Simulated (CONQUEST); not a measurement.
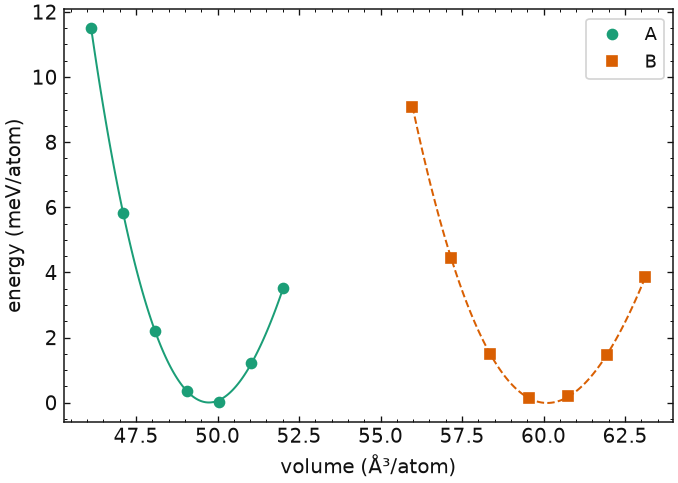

The figure compares two calculations of the energy against volume, each curve from its own zero. The first is for CsBr, space group Fm-3m (No. 225).

The cell holds 4 atoms.

Method: DFT in numerical atomic orbitals with pseudopotentials, no spin polarisation; energies at scaled volumes of the given cell, shape and fractions fixed, counted from the fit's minimum, third-order Birch-Murnaghan fit (CONQUEST 1.3). Level: PBE.

- k mesh: 5×5×4
- occupations: Fermi–Dirac
- smearing width: 0.05 eV
- potentials: PseudoDojo NC PBE
- program settings: basis DZP, grid points 60,60,72

In the second, Br is replaced by I on all its sites, which gives CsI in the same structure.

Which of A and B is the second calculation, and what did the change do?

B. The equilibrium volume rises from 49.73 to 60.11 Å³/atom (+21 %) and the bulk modulus falls from 11.9 to 9.0 GPa (−24 %).

V0 and the bulk modulus come from third-order Birch–Murnaghan fits.

Of two timed runs behind this (PBE equation of state), the shorter took 6.3 min of wall time and the longer 8.6 min, on one thread of AMD EPYC 9B45 (Zen 5) or Intel Xeon Platinum 8488C (Sapphire Rapids). The hosts were shared with other jobs.
